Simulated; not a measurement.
Au: several calculations on one system

**1. Relaxation**

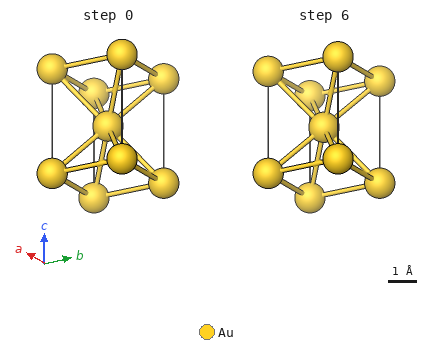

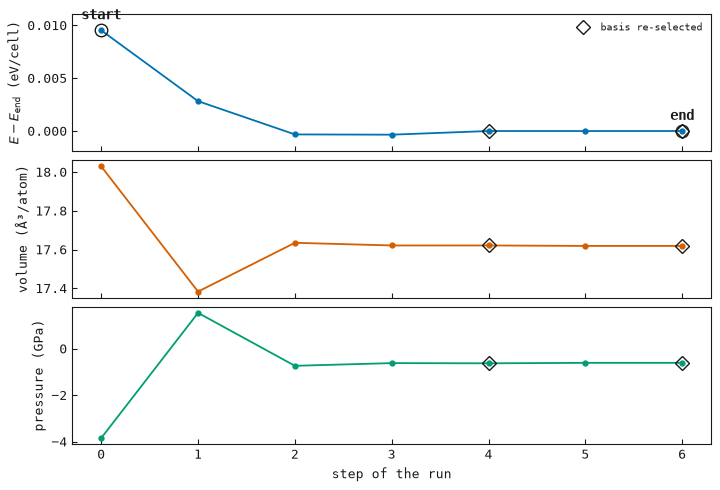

First and last geometry of a relaxation of solid Au (set up in I4/mmm), with the history of the run. Style: ball-and-stick. Shown: the cell of the calculation, from a free direction.

Case: biaxial strain in the a-b plane of +2.0 %; c and atoms relaxed.

Level of theory: DFT r2SCAN, scalar-relativistic, plane waves, PAW. Settings: plane-wave cutoff 500 eV; k-point mesh 18 × 18 × 12; occupations gaussian; smearing width 0.1 eV; no spin polarisation; cell relaxed at fixed a, b, gamma; force threshold 0.008 eV/Å; at most 40 steps.

> Did the run converge, and what did it change?

It converged. After 4 accepted moves (6 points after the start) the energy has fallen by 9.5 meV per cell of the calculation. All forces vanish by symmetry, so only the cell relaxes. The pressure goes from −3.85 to −0.61 GPa. At 2 points the geometry stayed and the basis and grid were re-selected for the new cell (energy shift of 0.3 meV per cell of the calculation at most each time). No atom moves by more than 0.005 Å relative to the cell. The volume changes by −2.3 %, with a = b unchanged at 2.975 Å, c 4.075 → 3.982 Å (−2.3 %). Among the contacts that change: Au–Au 2.928 → 2.896 Å. The space group stays I4/mmm (No. 139). The run took 5.1 min on 1 thread of Intel(R) Xeon(R) Platinum 8259CL CPU @ 2.50GHz (Skylake/Cascade Lake), on a shared host, peak memory 0.71 GiB.

| step | E − E(0), meV/atom | pressure, GPa | volume, Å³/atom | note |
| --- | --- | --- | --- | --- |
| 0 | 0.00 | -3.85 | 18.029 |  |
| 1 | -3.35 | 1.54 | 17.383 |  |
| 2 | -4.92 | -0.74 | 17.635 |  |
| 3 | -4.94 | -0.62 | 17.621 |  |
| 4 | -4.76 | -0.63 | 17.621 | same geometry, new basis |
| 5 | -4.76 | -0.61 | 17.619 |  |
| 6 | -4.76 | -0.61 | 17.619 | same geometry, new basis |

**2. Relaxation**

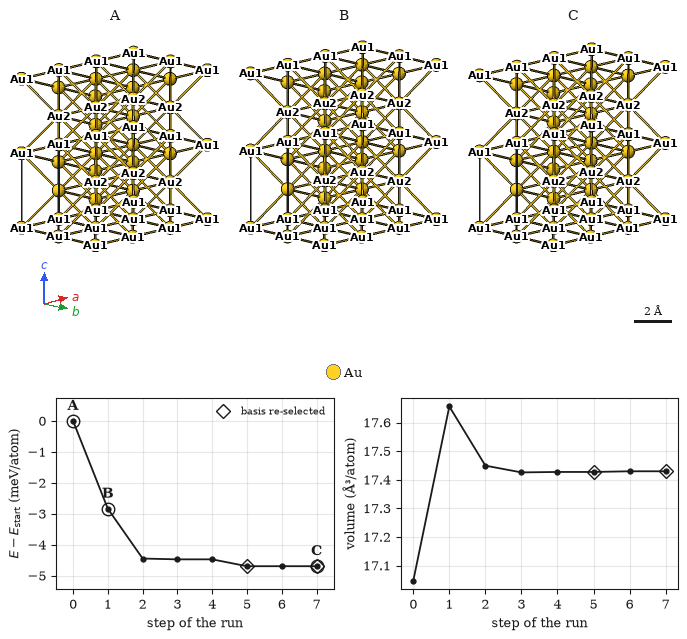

Frames of a relaxation of a crystal of Au (set up in I4/mmm), marked on the history of the run. The picture is a ball-and-stick view of the cell of the calculation, repeated 3 × 2 × 2 with one cell outlined, seen from a free direction.

Case: biaxial strain in the a-b plane of -2.0 %; c and atoms relaxed.

Theory: DFT r2SCAN, scalar-relativistic, plane waves, PAW.

The input:
```yaml
crystal:
  lattice:
    - [2.0209460508, 2.0209460508, 0.0]
    - [-2.0209460508, 2.0209460508, 0.0]
    - [0.0, 0.0, 4.1738722519]
  atoms:
    - { symbol: Au, position: [0.0, 0.0, 0.0] }
    - { symbol: Au, position: [0.5, 0.5, 0.5] }
basis:
  ecutwfc: 500
kpoints:
  mp_grid: { grid: [18, 18, 12] }
hamiltonian:
  xc: r2scan
scf:
  occupations: { method: gaussian, width: 0.1 }
output:
  forces: true
  stress: true
  eigenvalues: true
relax:
  adjacent_minimum: "off"
  f_tol: 0.008
  max_steps: 40
  cell: { stress_tol: 0.015, fix: [a, b, gamma] }
```

Launched with:
```bash
dft run input.yaml --threads 1 --pin off --max-ram 2560MiB --backend cpu --events-out ev --progress --plain --runs-dir out
```

Describe the path.

Over 5 accepted moves (7 points after the start) the energy falls by 4.7 meV per atom. All forces vanish by symmetry, so only the cell relaxes. The pressure goes from 4.85 to 1.13 GPa. The SCF was repeated twice at an unchanged geometry on a basis and grid sized afresh for the cell, which shifted the energy by 0.2 meV per atom at most. The atoms keep their places relative to the cell (all moves are under 0.005 Å). The volume changes by +2.2 %, with a = b unchanged at 2.858 Å, c 4.174 → 4.268 Å (+2.2 %). Near-neighbour distances that change, for instance: Au1–Au2 2.905 → 2.939 Å. The space group stays I4/mmm (No. 139). Energy changes below include the shifts from bases selected anew. From step 0 to 1: volume +3.6 %, energy −2.8 meV per atom. From step 1 to 7: volume −1.3 %, energy −1.9 meV per atom.

```csv
step,"E − E(0), meV/atom","pressure, GPa","volume, Å³/atom",note
0,0.00,4.85,17.047,
1,-2.84,-0.83,17.656,
2,-4.44,0.94,17.449,
3,-4.47,1.16,17.426,
4,-4.47,1.14,17.427,
5,-4.69,1.16,17.427,"same geometry, new basis"
6,-4.69,1.13,17.430,
7,-4.69,1.13,17.430,"same geometry, new basis"
```

**3. A change**

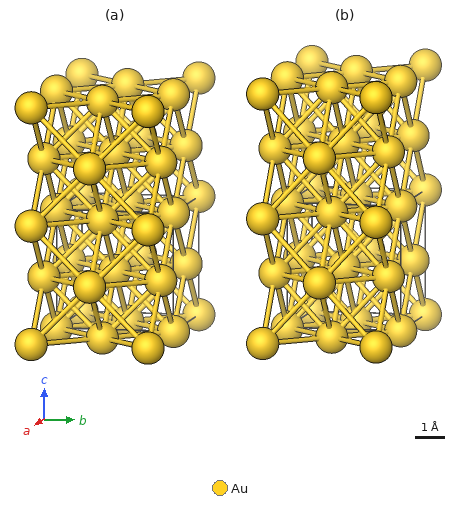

Left: solid Au (set up in Fm-3m). Right: the same structure after one change, at the same scale. The picture is a ball-and-stick view of the conventional cell (2 times the calculation's cell), repeated 2 × 1 × 2 with one cell outlined, seen slightly off an axis. Lengths and directions refer to the drawn axes.

The calculation used DFT r2SCAN, scalar-relativistic, plane waves, PAW. Settings: plane-wave cutoff 500 eV; k-point mesh 18 × 18 × 12; occupations gaussian; smearing width 0.1 eV; no spin polarisation.

> Which change leads from the left to the right?

Biaxial strain in the a–b plane, −3.0 %, is applied. The c axis and the atoms are relaxed.

> And its effect?

The drawn cell changes as follows: a = b 4.124 → 4.001 Å (−3.0 %), c 4.124 → 4.347 Å (+5.4 %); the volume changes by −0.8 %. No atom moves by more than 0.005 Å relative to the cell. Among the bonded contacts that change: Au–Au 2.916 → 2.829 to 2.954 Å. The space group (tolerance 0.01 Å) goes from Fm-3m (No. 225) to I4/mmm (No. 139). Energy change: +8.7 meV per atom. The pressure goes from 0.0 to 1.6 GPa. The principal stresses (compression positive) are 0.0 GPa along c and 2.4 GPa across it.

**4. Series**

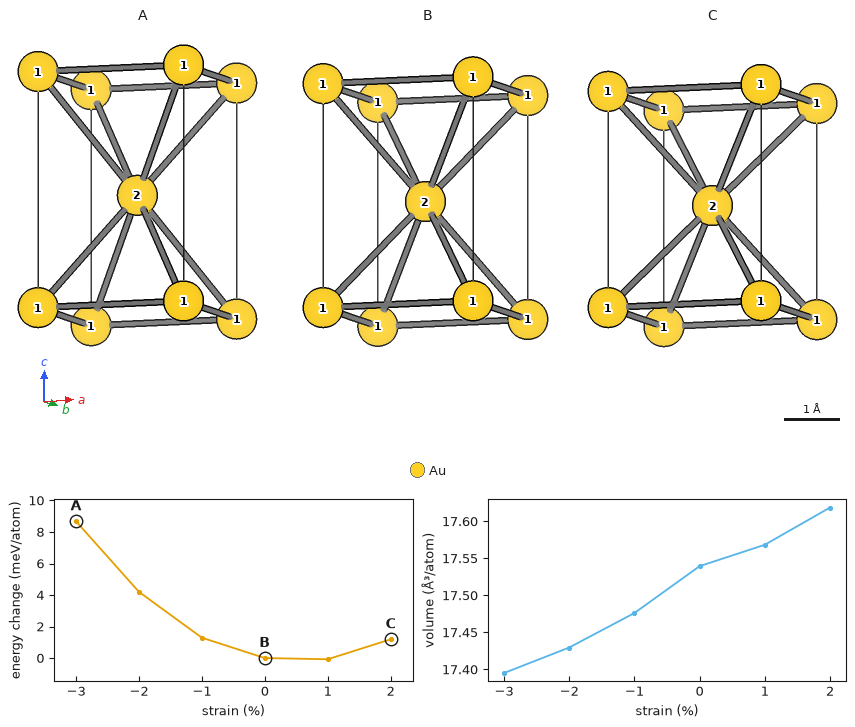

Members of a series of calculations on solid Au (set up in Fm-3m), marked on the first curve. Style: ball-and-stick. Shown: the cell of the calculation, from a free direction.

Level of theory: DFT r2SCAN, scalar-relativistic, plane waves, PAW. Settings: plane-wave cutoff 500 eV; k-point mesh 18 × 18 × 12; occupations gaussian; smearing width 0.1 eV; no spin polarisation.

Describe the series.

Biaxial strain in the a–b plane, c and atoms relaxed. A (strain −3.0 %): energy change 8.7 meV/atom, volume 17.40 Å³ per atom. B (strain 0.0 %): energy change 0.0 meV/atom, volume 17.54 Å³ per atom. C (strain 2.0 %): energy change 1.2 meV/atom, volume 17.62 Å³ per atom. The rest compares A with C. The drawn cell changes as follows: a = b 2.829 → 2.975 Å (+5.2 %), c 4.347 → 3.982 Å (−8.4 %); the volume changes by +1.3 %. Among the bonded contacts that change: Au–Au 2.829 → 2.975 Å, Au–Au 2.954 → 2.896 Å.
